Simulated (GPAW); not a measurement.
The GPAW input:

```python
from ase import Atoms
from ase.dft.bandgap import bandgap
from ase.io import write
from ase.units import GPa
from gpaw import GPAW, PW, setup_paths

setup_paths.insert(0, '.')

atoms = Atoms(['Ga', 'Ga', 'N', 'N'],
              cell=[[3.18, -0.0318, 0.0],
                    [-1.6175396078, 2.769860784, 0.0],
                    [0.0, 0.0, 5.166]],
              scaled_positions=[[0.6666666667, 0.3333333333, 0.5],
                                [0.3333333333, 0.6666666667, 0.0],
                                [0.6666666667, 0.3333333333, 0.875],
                                [0.3333333333, 0.6666666667, 0.375]],
              pbc=True)

calc = GPAW(mode=PW(800),
            xc='PBEsol',
            kpts={'size': (6, 6, 4), 'gamma': True},
            occupations={'name': 'fermi-dirac', 'width': 0.05},
            nbands=18,
            convergence={'density': 1e-05, 'energy': 1e-05},
            maxiter=150,
            txt='gpaw.txt')
atoms.calc = calc
energy = atoms.get_potential_energy()
forces = atoms.get_forces()
stress = atoms.get_stress()
calc.write('gs.gpw')
write('result.traj', atoms)
print(f'Energy: {energy:.6f} eV')
print('Forces (eV/A):')
print(forces.round(4))
print('Stress (GPa):', (stress / GPa).round(3))
print('Fermi level:', round(calc.get_fermi_level(), 4), 'eV')
print(f'Gap: {bandgap(calc)[0]:.4f} eV, direct: {bandgap(calc, direct=True)[0]:.4f} eV')

path = atoms.cell.bandpath('GYHCEM1AXH1,MDZ,YD', npoints=80, eps=1e-4)
bs_calc = calc.fixed_density(kpts=path, symmetry='off', nbands=29,
                             convergence={'bands': 'CBM+6.0', 'eigenstates': 1e-6}, txt='bands.txt')
bs = bs_calc.band_structure()
bs.write('bs.json')
print(f'Gap on the path: {bandgap(bs_calc)[0]:.4f} eV')
```

System: GaN, space group P2_1 (No. 4), close to P6_3mc, 4 atoms in the cell.

Computed with GPAW: PBEsol, PAW data sets generated in the run's folder for this functional, no spin polarisation, no spin-orbit coupling, 6×6×4 k mesh, 800 eV cutoff.

Predict the main features of the band structure. The path is Γ–Y–H–C–E–M1–A–X–H1|M–D–Z|Y–D.

The material is gapped. The gap along this path is 1.99 eV and direct: both edges lie at Γ. The top valence level at Γ is a single band, not degenerate (spin aside). The next level lies only 0.09 eV lower. The direct gaps are 6.31 eV at D, 1.99 eV at Γ and 5.89 eV at C.

The cell is under a strain of −2 % (shear xy). LDA, GGA and most meta-GGA functionals understate gaps. The cell is at 9 GPa in this functional. The potentials hold the d shell of Ga in the core, which widens gaps. In reduced coordinates of the cell that was run, Y is (−0.5, 0.5, 0), H is (−0.667, 0.327, 0), C is (−0.5, 0, 0), E is (−0.5, 0, −0.5), M1 is (−0.333, −0.327, −0.5), A is (0, −0.5, −0.5), X is (0, −0.5, 0), H1 is (−0.333, −0.327, 0), M is (−0.667, 0.327, −0.5), D is (−0.5, 0.5, −0.5) and Z is (0, 0, −0.5).

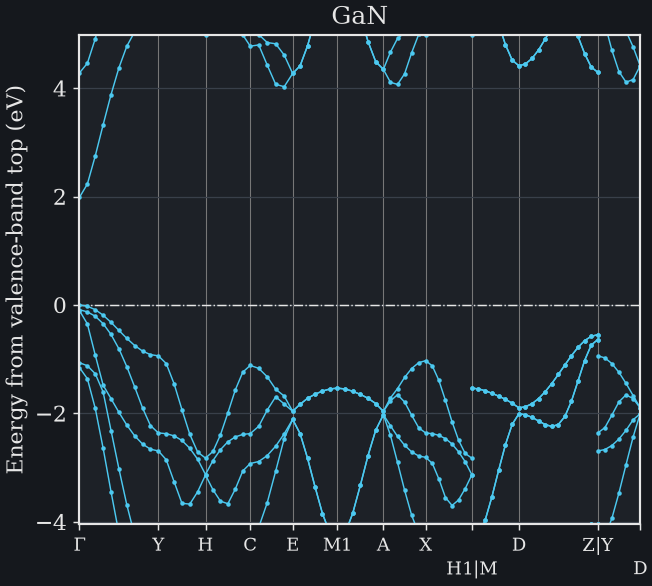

Band structure. Energies are counted from the top of the valence band.

Run time: the PBEsol band structure behind this (4 atoms in its input) took 1.7 min of wall time on one thread of Arm Neoverse V1. The host was shared, so the time is rough.
